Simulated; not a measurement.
System: GdBi2BrO4, space group P4/mmm, 8 atoms in the cell, a database entry, rescaled.

```cif
data_structure
_symmetry_space_group_name_H-M 'P 1'
_symmetry_Int_Tables_number 1
_cell_length_a 3.9231
_cell_length_b 3.9231
_cell_length_c 9.2362
_cell_angle_alpha 90.000
_cell_angle_beta 90.000
_cell_angle_gamma 90.000
_cell_volume 142.15
loop_
_atom_site_label
_atom_site_type_symbol
_atom_site_fract_x
_atom_site_fract_y
_atom_site_fract_z
_atom_site_occupancy
O1 O 0.50000 0.00000 0.84700 1
O2 O 0.00000 0.50000 0.84700 1
O3 O 0.50000 0.00000 0.15300 1
O4 O 0.00000 0.50000 0.15300 1
Br1 Br 0.00000 0.00000 0.50000 1
Gd1 Gd 0.00000 0.00000 0.00000 1
Bi1 Bi 0.50000 0.50000 0.72650 1
Bi2 Bi 0.50000 0.50000 0.27350 1
```

Computed with an electronic-structure code: DFT with PBE, PAW plane waves, spin-polarised, 5×5×2 k mesh, 420 eV cutoff.

What will the density of states look like?

There is a gap; over the k points computed it is 0.99 eV. By projected weight, the top eV of the valence band is O 2p (70 %). The upper group of valence states starts about 4.8 eV under the valence-band top (which lies at −0.5 eV on this axis), with a gap beneath it; it holds about 37 electrons a cell. The two spin channels differ: the cell has a net moment of 7.0 μB, with spin up in the majority.

Spin-orbit coupling is left out, which matters for Bi and Gd.

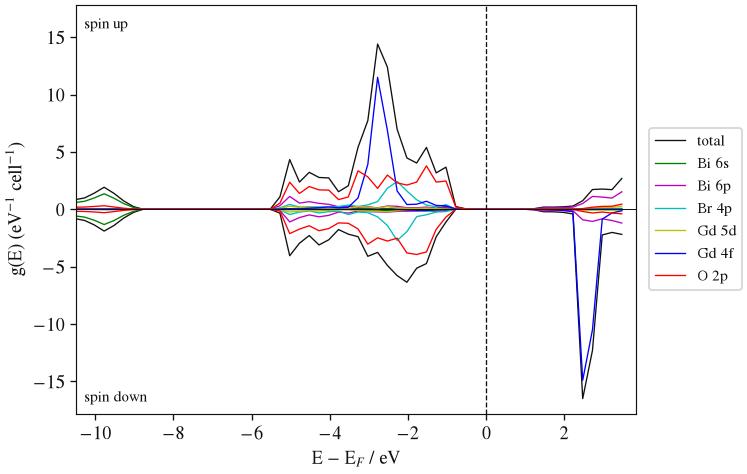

Density of states. Energies are counted from the Fermi level, put mid-gap where there is a gap. The partial curves are projected on Löwdin-orthogonalised atomic shells. Spin-down states are drawn negative.

The run behind this (8 atoms in its input) took 2.4 min of wall time on one thread (processor not recorded). The program was a development build.
